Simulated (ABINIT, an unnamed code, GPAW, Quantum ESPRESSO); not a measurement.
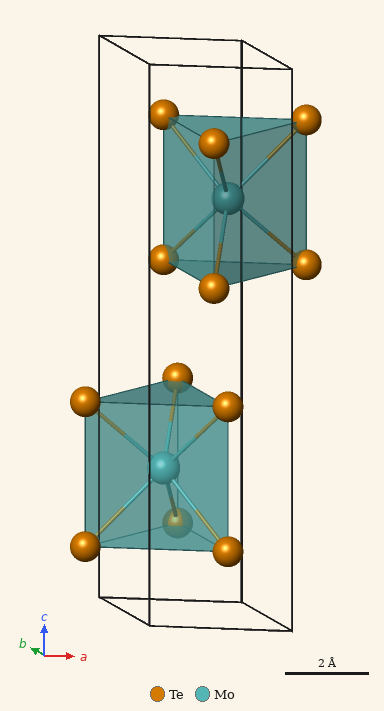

Te2Mo, 2H molybdenite (MoS₂) type, space group P6₃/mmc (No. 194), a = 3.518 Å, b = 3.518 Å, c = 13.974 Å, α = 90.00°, β = 90.00°, γ = 120.00° (24.96 Å³/atom). This polyhedral model is shown slightly off an axis. The frame is the conventional unit cell; atoms at its boundary are shown with their periodic copies. Some atoms of the next cells are drawn as well. The cell is a structure as deposited in the Crystallography Open Database.

The cell was scaled uniformly, at fixed shape and fractional positions, in five programs or potential sets. Alike in all runs: functional PBE; k mesh 9 × 9 × 2 on the run's cell of 6 atoms; occupations fermi-dirac, width 0.05 eV; no spin polarisation; no spin-orbit coupling.

Energies from ABINIT (JTH PAW PBE v2.0):

| volume (Å³/atom) | E − E(lowest point) (meV/atom) |
| --- | --- |
| 23.467 | 82.30 |
| 23.966 | 49.98 |
| 24.466 | 26.62 |
| 24.965 | 11.03 |
| 25.464 | 2.41 |
| 25.963 | 0.00 |
| 26.463 | 3.16 |

Q: What equilibrium volume and bulk modulus do these points give?

A: V0 = 25.92 Å³/atom, B0 = 92.8 GPa and B0′ = 5.1. V0 lies 3.8 % above the volume of the cell as given.

The same fit in all programs:

```tsv
program	V0 (Å³/atom)	B0 (GPa)	B0′
ABINIT (JTH PAW PBE v2.0)	25.92	92.8	5.1
unnamed-code LAPW (all-electron)	25.71	93.3	4.5
Quantum ESPRESSO (SSSP 1.3 efficiency)	?	?	?
GPAW (PAW data 1.2.1)	25.56	93.2	4.5
unnamed code (unnamed-code PAW soft_1)	25.71	93.3	4.5
```

Q: Estimate the row of Quantum ESPRESSO (SSSP 1.3 efficiency).

A: V0 = 25.91 Å³/atom, B0 = 94.1 GPa and B0′ = 4.6. The other rows span 25.56 to 25.92 Å³/atom and 92.8 to 93.3 GPa.

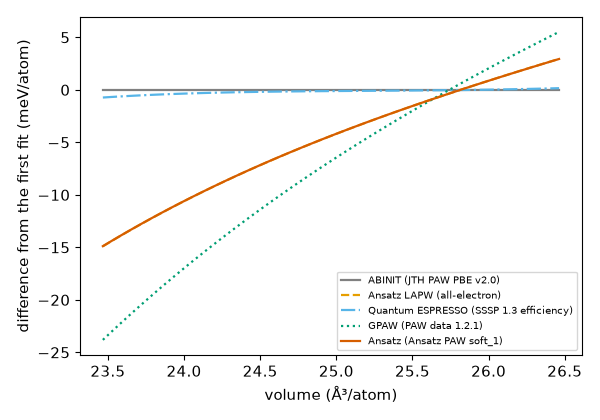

Each fitted curve, counted from its own minimum, less that of ABINIT (JTH PAW PBE v2.0). With one functional throughout, the spread comes from potentials, basis sets and numerical settings; B0′ is uncertain by a few tenths over so narrow a range.

Caveat: the cell was scaled at fixed shape and fractional positions, which overstates the stiffness of a crystal with free parameters, most of all of layers and chains; GGAs such as PBE, without a dispersion term, bind van der Waals layers too weakly, while LDA tends to overbind them.

Wall time of the runs with 6 atoms in the input: PBE equation of state in the unnamed code (2 runs), 59 s to 3.1 min each on 1 to 4 threads. They ran on various Arm Neoverse and Intel Xeon processors. The times give a sense of scale. The hosts were shared with other jobs. The unnamed code was a development build. The version of Quantum ESPRESSO was 7.5.
